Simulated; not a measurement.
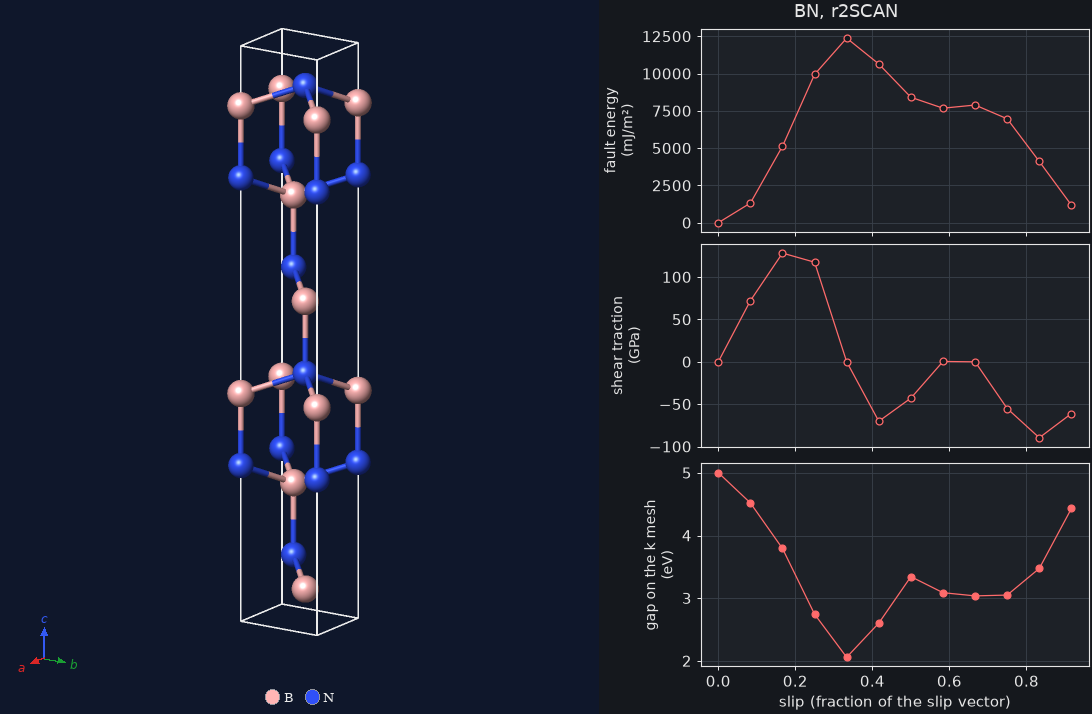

Plotted: fault energy, shear traction and gap on the k mesh against slip for BN, space group F-43m (No. 216). The cell is drawn beside the plot.

The given structure:
```yaml
crystal:
  lattice:
    - [1.80481, -1.80481, 0.00000]
    - [1.80481, 0.00000, -1.80481]
    - [7.21926, 7.21926, 7.21926]
  atoms:
    - { symbol: B, position: [0.00000, 0.00000, 0.39580] }
    - { symbol: B, position: [0.33333, 0.33333, 0.22913] }
    - { symbol: B, position: [0.66667, 0.66667, 0.56247] }
    - { symbol: B, position: [0.00000, 0.00000, 0.89580] }
    - { symbol: B, position: [0.33333, 0.33333, 0.72913] }
    - { symbol: B, position: [0.66667, 0.66667, 0.06247] }
    - { symbol: N, position: [0.66667, 0.66667, 0.43747] }
    - { symbol: N, position: [0.00000, 0.00000, 0.27080] }
    - { symbol: N, position: [0.33333, 0.33333, 0.60413] }
    - { symbol: N, position: [0.66667, 0.66667, 0.93747] }
    - { symbol: N, position: [0.00000, 0.00000, 0.77080] }
    - { symbol: N, position: [0.33333, 0.33333, 0.10413] }
```

Method: rigid slide of a crystal across a plane by tilting cell vector c, one fault a cell, unrelaxed, by plane-wave density functional theory with PAW datasets, free energies less that of the undisturbed cell; scalar-relativistic. Level: r2SCAN, no spin polarisation.

wave cutoff 500 eV; k mesh 10×10×2; occupations Gaussian; smearing width 0.05 eV; k shift (0, 0, 0) (mesh steps); start relaxed; height of the cut 0 (fraction of cell vector c); slip vector (1, 1) (multiples of cell vectors a and b).

> How high is the barrier to slip, and is there a metastable fault?

The highest fault energy among the points, a lower bound to the barrier to rigid slip along this vector, is 12400 mJ/m² at slip 0.333; a local minimum of 7680 mJ/m² at slip 0.583 lies on this line, which needn't make it a metastable fault.

> How does the shear traction vary with slip?

It goes from 0 GPa at slip 0.0000 to −61 GPa at 0.9167, not monotonically, with a high of 128 GPa at 0.1667 and a low of −90 GPa at 0.8333.

> Does the gap close anywhere in the range?

It stays open and runs from 5.003 eV at slip 0.0000 to 4.431 eV at 0.9167, with its least value, 2.058 eV, at 0.3333.

> What does the calculation give for the spacing at cut?

1.56 Å.

Run times: 12 of the runs behind this (r2SCAN single point; inputs of 12 atoms) took 6.9 to 24 s of wall time each (median 18 s), on 2 threads of Arm Neoverse V2. Launch command: `dft run input.yaml --threads 2 --pin off --max-ram 5120MiB --backend cpu --events-out ev --progress --plain --runs-dir out`. The hosts were shared, and the program was a development build.
